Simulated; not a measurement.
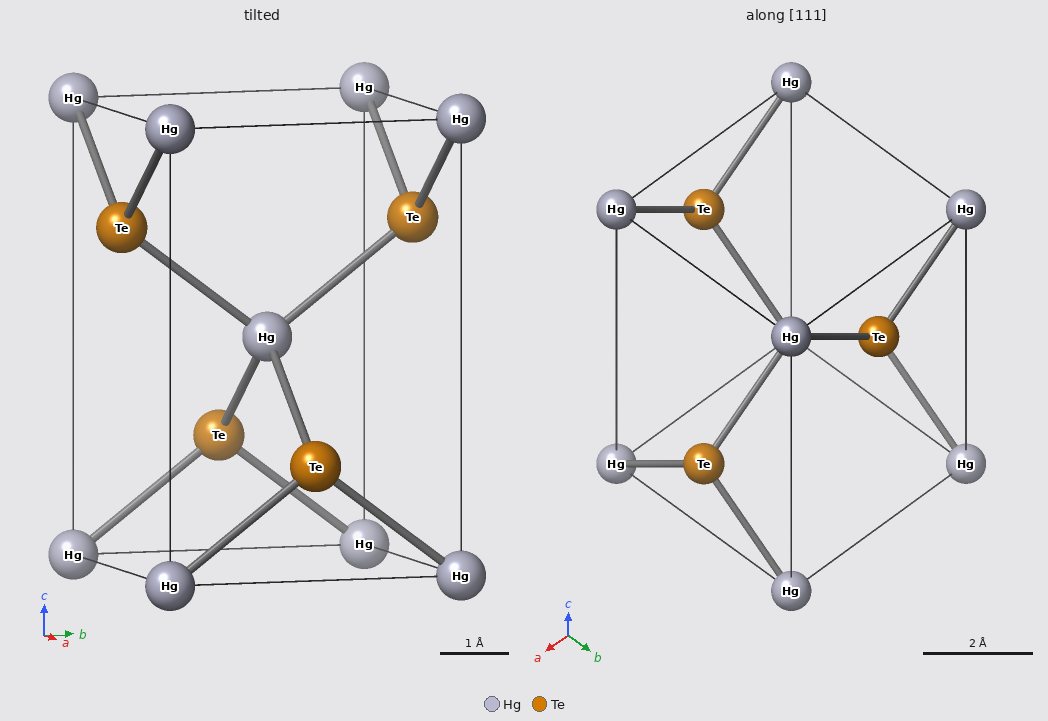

The figure gives a ball-and-stick picture of the atoms, viewed slightly off an axis and along [111]. The edges of the conventional unit cell are marked.

In words:

- The structure is one of HgTe.
- The structure has I-4m2 (No. 119) symmetry and a body-centred tetragonal lattice.
- The cell comprises 2 formula units: 2 Hg, 2 Te.
- Hg is linked to four Te in a tetrahedral arrangement at about 2.8 Å. Each Te has four Hg in a tetrahedral arrangement at about 2.8 Å.
- The bonds build a three-dimensional framework.

Origin of the cell: a structure as deposited in the Crystallography Open Database. The cell was then strained or its atoms displaced on purpose. A calculation with the program used it as input.

Run time: the r2SCAN single point behind this (2 atoms in its input) needed 88 s of wall time on one thread of Intel Xeon at 2.7 GHz, with a peak memory of 0.85 GiB. The host was shared with other jobs. The program was a development build.
